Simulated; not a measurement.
# LuH2 (Fm-3m): a series of runs

Aim: see how the results for LuH2 move with the level of theory and the settings. Levels: HSE06 form with a typed share of exact exchange, PBE0, PBEsol0. Tasks: single point.

Everything below comes from runs of the program. Logs are shortened: lines on timing, memory, paths and dates and some standing lists are left out, and cuts for length are marked.

**1. The crystal as given**

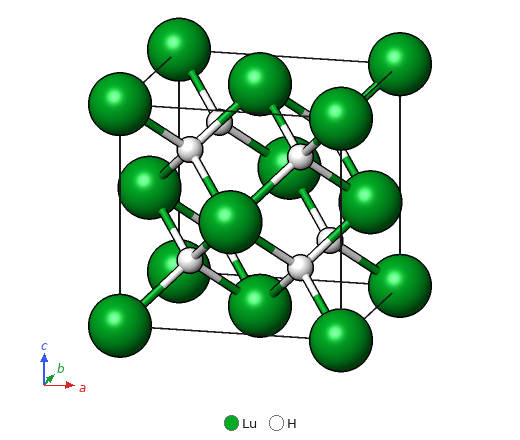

The structure, seen slightly off an axis (lutetium green, hydrogen white).

**2. Single point, HSE06 form with a typed share of exact exchange**

Input file input:

```
crystal:
  lattice:
    - [0.0, 2.5165, 2.5165]
    - [2.5165, 0.0, 2.5165]
    - [2.5165, 2.5165, 0.0]
  atoms:
    - { symbol: Lu, position: [0.0, 0.0, 0.0] }
    - { symbol: H, position: [0.75, 0.75, 0.75] }
    - { symbol: H, position: [0.25, 0.25, 0.25] }
hamiltonian:
  xc: { exchange: pbe, correlation: pbe, exx: { coeff: 0.3, omega: 0.2 } }
  pseudopotentials: { kind: paw }
kpoints:
  mp_grid: { grid: [5, 5, 5] }
scf:
  occupations: { method: fermi_dirac, width: 0.05 }
output:
  forces: true
  stress: true
  eigenvalues: true
```

Potentials or basis: built-in PAW.

Output:

```text
Warning: output.stress: scf.convergence.dr2_threshold = 1e-7 eV (the SCF's general default) is looser than the 3e-10 eV advised for a printed stress (1e-10 eV for each atom of the cell: 3). What an SCF threshold leaves in a stress goes as its square root, and in the free energy as the threshold itself, and one threshold admits the most on a small cell: of the crystals measured, under no hybrid functional and no lock of the moments, on runs that ended without the residual-converged pass, on stresses that held no estimate of that error, the worst erred by over 100 MPa in a component at 1e-7 eV an atom and by under 5 at 1e-10. Set scf.convergence.dr2_threshold to 3e-10 eV or tighter. The threshold is an SCF's pass mark: one that does not reach it within its budget of iterations ends unconverged, or closes short of it on a stop that the run arms, and scf.convergence.dr2_threshold's page says what that costs each kind of run
Warning: output.stress: scf.exx.energy_threshold = 1e-6 eV is looser than the 3e-8 eV advised for a stress under a hybrid functional (1e-8 eV for each atom of the cell: 3). Every SCF of the exchange loop can meet its threshold on dr2 while the loop round them stops early: no threshold on dr2 bounds what that leaves in the stress. Set scf.exx.energy_threshold to 3e-8 eV or tighter. The threshold is the loop's pass mark: a loop that does not reach it within its budget of cycles ends unconverged, and scf.exx.energy_threshold's page has the law
GPUs: using 1 of 1 available (devices: 1).
Engine: dft, x86_64-unknown-linux-gnu
Pseudopotentials: kind: paw
Pseudopotential: Lu, paw, valence charge 25, recommended cutoff 420 eV (normal), Lu.paw
Pseudopotential: H, paw, valence charge 1, recommended cutoff 420 eV (normal), H.paw
Functional definition: unnamed
  parameter a_1 = 0.3
  parameter omega_1 = 0.2/angstrom
  exchange = pbe_x + (-a_1)*pbe_x_sr(omega_1) + a_1*exact_x_sr(omega_1)
  correlation = pbe_c
device memory: the entry about to start is reckoned to put 0.4 GiB on a device that reports 67.5 GiB free (of which the cap on the GPU budget leaves the run 18.0 GiB)
GPU FFT provider: cuFFT
GPU libraries: cuBLAS 13.8.2, cuFFT 12.4.0, cuSOLVER 12.3.4
Crystal: 3 atoms, lattice volume = 31.873 Å³
Basis set: ecut = 420 eV, 609 PW (Γ), exchange–correlation on 48×48×48 points (8 copies of the dense FFT grid, shifted against one another)
Bands: 18, of which v1, the nominal top of the filled ones, is band 14 counted from 1 (13 counted from 0)
Symmetry: 48 space group operations
Space group: Fm-3m (ITA 225), of the structure as read, at distance tolerance 3.2e-5 Å
k-points: 10 of 125
Non-local potential: Lu, projectors of the file, l = 0: 3, l = 1: 2, l = 2: 2, l = 3: 3
Non-local potential: H, projectors of the file, l = 0: 2, l = 1: 1
PAW form: soft (Blöchl's): semilocal exchange-correlation on the pseudo side does not see the compensation charge
PAW frozen core: Lu, regenerated for the run's functional, and the local potential with it (the file was generated under x = pbe(κ = 0.804, μ = 0.2195149727645171), c = pbe(β = 0.06672455060314922))
PAW one-centre angular grid: Lu, 590 points (default); XC on 96 Gauss nodes
PAW one-centre angular grid: H, 110 points (default); XC on 64 Gauss nodes
Initial density: superposition of atomic densities (neutral atoms: chi_scale 0, normalization atom), corrected by the library's trained network
Initial wavefunctions: pseudopotential atomic-orbital guess
GPU buffer pool allocated for 13824 grid points (all kernels)
GPU transforms: local potential and band sums: pruned to the plane-wave sphere, on 24×24×24
Functional: x = pbe(κ = 0.804, μ = 0.2195149727645171), c = pbe(β = 0.06672455060314922), warm-up for x = pbe(κ = 0.804, μ = 0.2195149727645171) + 0.3 (exact − pbe) at short range (hse, ω = 0.2 Å⁻¹), c = pbe(β = 0.06672455060314922)
SCF iter   1: F=—  HF=-14766.103180 eV  |F-HF|=—  |Δ(HF+E_count)|=         —  Δρ=2.49e-3  dr2=1.22e-3  ethr=1.77e-3  ⟨swp⟩=5.6  Hψ=735  notcnv=0
preconditioner: auto → none  [insulator: Δε(μ)=0.338 eV  Ē_g=14.444 eV  σ=0.050 eV  W_gap=0.84  n_scr=14 (ndim 8)  ℏωp=32.9 eV  f_vac=0.000  D(μ)=1.04/eV (n_scr^D=8)]
SCF iter   2: F=—  HF=-14766.103253 eV  |F-HF|=—  |Δ(HF+E_count)|=   7.30e-5  Δρ=1.78e-3  dr2=8.06e-4  ethr=4.52e-6  ⟨swp⟩=4.5  Hψ=637  notcnv=0
iter 3 solved again at ethr=9.55e-8 eV; its pass at ethr=2.99e-6 eV (dr2=2.58e-5 eV) is discarded
SCF iter   3: F=—  HF=-14766.102359 eV  |F-HF|=—  |Δ(HF+E_count)|=   8.94e-4  Δρ=4.60e-4  dr2=2.59e-5  ethr=9.55e-8  ⟨swp⟩=2.0  Hψ=841  notcnv=0
SCF iter   4: F=—  HF=-14766.102426 eV  |F-HF|=—  |Δ(HF+E_count)|=   6.75e-5  Δρ=3.11e-5  dr2=1.14e-7  ethr=9.55e-8  ⟨swp⟩=3.0  Hψ=344  notcnv=0
SCF iter   5: F=—  HF=-14766.102426 eV  |F-HF|=—  |Δ(HF+E_count)|=   6.76e-8  Δρ=9.19e-6  dr2=7.63e-9  ethr=4.21e-10  ⟨swp⟩=4.8  Hψ=559  notcnv=0
SCF iter   6: F=-14766.102426 eV  HF=-14766.102426 eV  |F-HF|=2.69e-10  |Δ(HF+E_count)|=   3.96e-9  Δρ=1.86e-6  dr2=2.72e-10  ethr=2.82e-11  ⟨swp⟩=4.0  Hψ=441  notcnv=0
[... 19 lines left out ...]
SCF iter   5: F=—  HF=-14766.132520 eV  |F-HF|=—  |Δ(HF+E_count)|=   6.51e-4  Δρ=1.80e-4  dr2=3.63e-5  ethr=2.53e-7  ⟨swp⟩=4.0  Hψ=537  notcnv=0
SCF iter   6: F=-14766.132803 eV  HF=-14766.132817 eV  |F-HF|=1.44e-5  |Δ(HF+E_count)|=   2.97e-4  Δρ=2.00e-4  dr2=1.10e-5  ethr=3.84e-9  ⟨swp⟩=5.0  Hψ=742  notcnv=0
SCF 2 stopped early in 6 iterations: F = -14766.132803 eV  dr2 = 1.10e-5
hybrid outer 1: dexx = +1.934e-2 eV, tail = 8.68e-4 eV
GPU FFT provider: cuFFT
GPU libraries: cuBLAS 13.8.2, cuFFT 12.4.0, cuSOLVER 12.3.4
GPU buffer pool allocated for 13824 grid points (all kernels)
GPU transforms: local potential and band sums: pruned to the plane-wave sphere, on 24×24×24
Exchange kernel: α = 0.3000, screened, ω = 0.2000 Å⁻¹, Wigner–Seitz truncation, v(0) = 1117.9160 eV·Å³, q-mesh 5×5×5, nearest image of the exchange supercell L = 17.79 Å, pair-density grid 15×15×15, without the augmentation charges, whose exchange is taken in its separable form by FFT convolution over the k-point mesh (sized by the pseudopotential files, 20×20×20 at the most), smooth part of the exact exchange by density-matrix convolution in up to 1.26 GiB of GPU memory as planned if the GPU has room (build and FFT work areas not counted)
Frozen-core exchange: fock
SCF iter   1: F=—  HF=-14766.131862 eV  |F-HF|=—  |Δ(HF+E_count)|=         —  Δρ=4.68e-5  dr2=5.84e-7  ethr=1.61e-5  ⟨swp⟩=2.6  Hψ=366  notcnv=0
preconditioner: auto → none  [insulator: Δε(μ)=0.453 eV  Ē_g=17.910 eV  σ=0.050 eV  W_gap=0.85  n_scr=14 (ndim 8)  ℏωp=32.9 eV  f_vac=0.000  D(μ)=0.97/eV (n_scr^D=8)]
SCF iter   2: F=—  HF=-14766.131876 eV  |F-HF|=—  |Δ(HF+E_count)|=   1.39e-5  Δρ=4.57e-5  dr2=4.33e-7  ethr=7.59e-10  ⟨swp⟩=5.2  Hψ=802  notcnv=0
SCF iter   3: F=—  HF=-14766.131876 eV  |F-HF|=—  |Δ(HF+E_count)|=   2.40e-7  Δρ=2.05e-5  dr2=1.36e-7  ethr=7.59e-10  ⟨swp⟩=4.0  Hψ=491  notcnv=0
SCF iter   4: F=—  HF=-14766.131876 eV  |F-HF|=—  |Δ(HF+E_count)|=   1.88e-8  Δρ=3.26e-6  dr2=1.90e-7  ethr=3.10e-10  ⟨swp⟩=4.0  Hψ=454  notcnv=0
SCF iter   5: F=—  HF=-14766.131876 eV  |F-HF|=—  |Δ(HF+E_count)|=   7.13e-7  Δρ=9.75e-6  dr2=2.26e-8  ethr=3.01e-12  ⟨swp⟩=5.7  Hψ=775  notcnv=0  defer=1
SCF iter   6: F=-14766.131876 eV  HF=-14766.131876 eV  |F-HF|=2.36e-11  |Δ(HF+E_count)|=   8.75e-9  Δρ=4.64e-7  dr2=1.44e-9  ethr=3.01e-12  ⟨swp⟩=4.1  Hψ=425  notcnv=0
SCF 3 converged in 6 iterations: F = -14766.131876 eV  dr2 = 1.44e-9
  Residual-converged pass: ⟨swp⟩=2.9  Hψ=371  notcnv=0  max |occ|·‖R‖ = 2.1e-6 eV (tolerance 2.4e-6 eV)  dr2=1.44e-9  dr2_onsite=1.22e-10  max |Δocc| = 2.4e-15
hybrid outer 2: dexx = +3.202e-6 eV, tail = 2.11e-7 eV, Δε = 9.70e-3 eV (about 4.29e-4 eV left of the loop's levels)
GPU FFT provider: cuFFT
GPU libraries: cuBLAS 13.8.2, cuFFT 12.4.0, cuSOLVER 12.3.4
GPU buffer pool allocated for 13824 grid points (all kernels)
GPU transforms: local potential and band sums: pruned to the plane-wave sphere, on 24×24×24
Exchange kernel: α = 0.3000, screened, ω = 0.2000 Å⁻¹, Wigner–Seitz truncation, v(0) = 1117.9160 eV·Å³, q-mesh 5×5×5, nearest image of the exchange supercell L = 17.79 Å, pair-density grid 15×15×15, without the augmentation charges, whose exchange is taken in its separable form by FFT convolution over the k-point mesh (sized by the pseudopotential files, 20×20×20 at the most), smooth part of the exact exchange by density-matrix convolution in up to 1.26 GiB of GPU memory as planned if the GPU has room (build and FFT work areas not counted)
Frozen-core exchange: fock
SCF iter   1: F=—  HF=-14766.131876 eV  |F-HF|=—  |Δ(HF+E_count)|=         —  Δρ=2.11e-6  dr2=6.13e-10  ethr=3.90e-9  ⟨swp⟩=4.9  Hψ=394  notcnv=0
SCF iter   2: F=-14766.131876 eV  HF=-14766.131876 eV  |F-HF|=6.73e-11  |Δ(HF+E_count)|=   1.58e-9  Δρ=8.68e-7  dr2=2.62e-10  ethr=1.53e-12  ⟨swp⟩=5.0  Hψ=629  notcnv=0
SCF 4 converged in 2 iterations: F = -14766.131876 eV  dr2 = 2.62e-10
  Residual-converged pass: ⟨swp⟩=1.6  Hψ=200  notcnv=0  max |occ|·‖R‖ = 2.4e-6 eV (tolerance 2.4e-6 eV)  dr2=2.62e-10  dr2_onsite=1.52e-10  max |Δocc| = 7.2e-16
hybrid outer 3: dexx = +1.231e-9 eV, tail = 9.44e-10 eV, Δε = 1.70e-4 eV (about 2.85e-5 eV left of the loop's levels), ΔF = 2.89e-19 eV/Å (tail 2.39e-19)
hybrid SCF converged: 3 outer / 14 inner (+6 warm-up), last move |dexx| = 1.23e-9 eV, tail = 9.44e-10 eV
Stability not checked: this state was not tested for a lower state beside it, because the functional holds exact exchange (a hybrid, or Hartree-Fock), whose exchange loop this test does not read (fock_operator; see scf.lower_state_search)
Free energy (F): -14766.131876 eV
Frozen-core exchange: fock
Harris-Foulkes:  -14766.131876 eV  (|F-HF|=6.73e-11)
Internal energy: -14766.123769 eV  (E = F + TS)
E sigma→0 (E₀):  -14766.127823 eV
Entropy (-TS):   -0.008107 eV (-2.702 meV/atom)
Fermi energy:    13.445165 eV
--- Per-component energies (eV) ---
  E_band       = -81.083858
  E_kinetic    = 443.960167
  E_local      = -6799.675882  (includes V_loc(G=0)·N_el)
  E_nonlocal   = 564.184930
  E_hartree    = 2853.063111
  E_xc         = -179.098068
  E_vxc        = -211.729249  (∫ρ·V_xc dr)
  E_exx        = -132.701513  (= α·E_x^exact, valence–valence)
  E_paw        = -7287.686218  (= ΣΔE_a)
  E_vpaw       = 481.455678  (= ΣTr[D̂ρ^β])
  E_aug_tail   = -0.002330  (compensation charges beyond the density's cutoff)
  E_ewald      = -4230.173500
  E_core_change = 2.005533  (= ΣΔE_core)
  E_smearing   = -0.008107  (= −TS)
  E_closure    = -0.000000  (closes the sum)
  Σ components = -14766.131876   (vs F -14766.131876, Δ=0.00e0)
--- Forces (eV/Å), atoms counted from 1 ---
  atom   1  Lu     0.00000000     0.00000000     0.00000000
  atom   2  H     -0.00000000     0.00000000     0.00000000
  atom   3  H      0.00000000     0.00000000     0.00000000
  max |Σ_I F_I| component: 1.08e-19 eV/Å
--- Stress (GPa, compression-positive) ---
       -0.241970      -0.000000       0.000000
       -0.000000      -0.241970      -0.000000
        0.000000      -0.000000      -0.241970
  P = ⅓ Tr σ = -0.2420 GPa (-2.420 kbar)
--- Band table (eV; the first three rows and the last of 10) ---
  k-point 0: bands = ["-46.6939", "-15.6239", "-15.6239", "-15.6239", "2.3261", "4.5982", "4.8015", "4.8015", "4.8015", "4.8714", "4.8714", "4.8714", "11.9385", "15.3762", "15.3762", "15.3762", "18.5324", "18.5324"]
  k-point 1: bands = ["-46.6842", "-15.8152", "-15.6443", "-15.6443", "3.2959", "4.6302", "4.8074", "4.8137", "4.8137", "4.8497", "4.8497", "4.8722", "9.7509", "15.7563", "15.7563", "18.1510", "18.1510", "18.3019"]
  k-point 2: bands = ["-46.6683", "-16.1108", "-15.6774", "-15.6774", "4.6727", "4.7702", "4.8080", "4.8080", "4.8443", "4.8443", "4.8737", "5.1437", "8.1830", "15.4954", "15.4954", "18.6505", "19.5516", "19.5516"]
  k-point 9: bands = ["-46.6588", "-16.0275", "-15.8895", "-15.7610", "4.7636", "4.7697", "4.8039", "4.8188", "4.8266", "4.8331", "4.8386", "6.9850", "7.3828", "12.3603", "16.2806", "18.9803", "19.9044", "21.5687"]
```

It took 12 s on 1 × NVIDIA H100 80GB HBM3 with 2 threads of AMD EPYC 7R13 (Zen 3), shared host; peak memory 1.5 GiB.

What came out:

| Property | Result |
| --- | --- |
| Free energy | -14766.1319 eV |
| Pressure | -0.2 GPa |
| Band gap on the k mesh | none (metal or under the smearing width) |

Levels at points of the mesh, in eV from the Fermi level:
| k point | band 11 | band 12 | band 13 | band 14 | band 15 | band 16 |
| --- | --- | --- | --- | --- | --- | --- |
| (0.00, 0.00, 0.00) | -8.57 | -8.57 | -1.51 | 1.93 | 1.93 | 1.93 |

Caveat: the k mesh is coarse (spacing up to 0.43 Å⁻¹), so the values aren't converged, least of all with exact exchange; the PAW data sets come from PBE, with cores solved anew for the run's functional, which leaves a small shift of forces and pressure; the thresholds are loose for stress. The run has no spin-orbit coupling, so splittings on Lu are missing.

**3. Single point, HSE06 form with a typed share of exact exchange**

Edit input of step 2 so:

```diff
@@ -10,3 +10,3 @@
 hamiltonian:
-  xc: { exchange: pbe, correlation: pbe, exx: { coeff: 0.3, omega: 0.2 } }
+  xc: { exchange: pbe, correlation: pbe, exx: { coeff: 0.4, omega: 0.2 } }
   pseudopotentials: { kind: paw }
```

Potentials or basis: built-in PAW.

Wall time 11 s (1 × NVIDIA H100 80GB HBM3 with 2 threads of AMD EPYC 7R13 (Zen 3), shared host); peak memory 1.5 GiB.

Results (log left out):

```yaml
Free_energy: -14766.2151 eV
Pressure: -0.2 GPa
Band_gap_on_the_k_mesh: none (metal or under the smearing width)
```

Levels at points of the mesh, in eV from the Fermi level:
| k point | band 9 | band 10 | band 11 | band 12 | band 13 | band 14 | band 15 | band 16 | band 17 | band 18 |
| --- | --- | --- | --- | --- | --- | --- | --- | --- | --- | --- |
| (0.00, 0.00, 0.00) | -9.89 | -9.83 | -9.83 | -9.83 | -1.79 | 2.13 | 2.13 | 2.13 | 5.39 | 5.39 |

Caveat: the k mesh is coarse (spacing up to 0.43 Å⁻¹), so the values aren't converged, least of all with exact exchange; the PAW data sets come from PBE, with cores solved anew for the run's functional, which leaves a small shift of forces and pressure; the thresholds are loose for stress. Spin-orbit coupling is left out, which matters for the levels of Lu.

**4. Single point, HSE06 form with a typed share of exact exchange**

Edit input of step 3 so:

```diff
@@ -10,3 +10,3 @@
 hamiltonian:
-  xc: { exchange: pbe, correlation: pbe, exx: { coeff: 0.4, omega: 0.2 } }
+  xc: { exchange: pbe, correlation: pbe, exx: { coeff: 0.5, omega: 0.2 } }
   pseudopotentials: { kind: paw }
```

Run time: 11 s. Hardware: 1 × NVIDIA H100 80GB HBM3 with 2 threads of AMD EPYC 7R13 (Zen 3), shared host; peak memory 1.5 GiB.

It converged, with:

| Property | Result |
| --- | --- |
| Free energy | -14766.3318 eV |
| Pressure | -0.2 GPa |
| Band gap on the k mesh | none (metal or under the smearing width) |

Levels at points of the mesh, in eV from the Fermi level:
| k point | band 10 | band 11 | band 12 | band 13 | band 14 | band 15 | band 16 | band 17 |
| --- | --- | --- | --- | --- | --- | --- | --- | --- |
| (0.00, 0.00, 0.00) | -11.09 | -11.09 | -11.09 | -2.07 | 2.33 | 2.33 | 2.33 | 5.70 |

Caveat: the k mesh is coarse (spacing up to 0.43 Å⁻¹), so the values aren't converged, least of all with exact exchange; the PAW data sets come from PBE, with cores solved anew for the run's functional, which leaves a small shift of forces and pressure; the thresholds are loose for stress.

[end of part 1 of 2]
